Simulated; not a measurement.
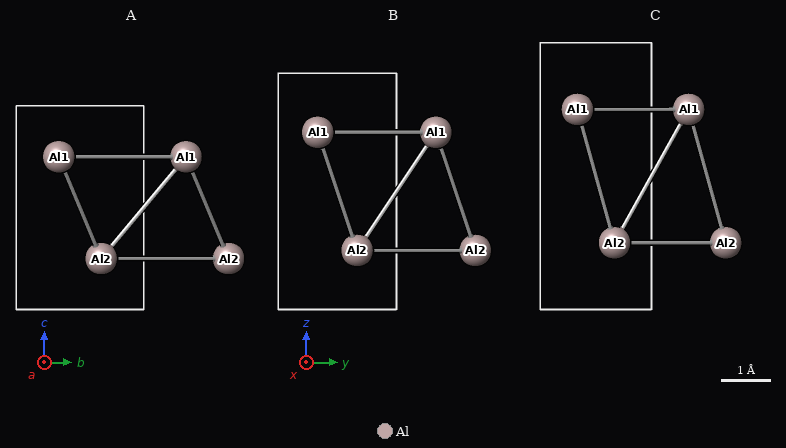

A scan of a crystal of Al (P6_3/mmc): the ratio of the cell's length along z to its lengths across, counted as 1 for the reference, is changed at fixed volume (a c/a path), with the atoms kept at their fractional coordinates. x, y and z are the Cartesian axes of the input. Style: ball-and-stick. Shown: the cell of the calculation, repeated 3 × 2 × 1 with one cell outlined, along the a axis.

All numbers below come from DFT LDA, scalar-relativistic, plane waves, PAW. Settings: plane-wave cutoff 420 eV; k-point mesh 21 × 21 × 12; occupations gaussian; smearing width 0.15 eV; no spin polarisation. Energies (free energies at the smearing named) are counted from the cell as listed in its source, which wasn't relaxed.

Rank the frames from lowest to highest energy.

Answer. Lowest first: B (the relative ratio 1.00, 0.0 meV/atom), A (the relative ratio 0.80, 52.0 meV/atom), C (the relative ratio 1.20, 107.6 meV/atom). Over the whole scan: the lowest computed point lies at the relative ratio 0.96 (−4.9 meV/atom). At the ends of the scan the energy is 52.0 meV/atom (0.80) and 107.6 meV/atom (1.20). The unrelaxed reference is under a pressure of −3.0 GPa. The distortion keeps the space group P6_3/mmc. At the relative ratio 0.80 the cell of the drawing goes a 2.812 → 3.030 Å, b 2.812 → 3.030 Å, c 4.867 → 4.194 Å.

Time and hardware: 8 of the runs behind this (LDA single point; inputs of 2 atoms) took 2.5 to 3.6 s of wall time each (median 2.5 s), on one thread (processor not recorded). The program was a development build.
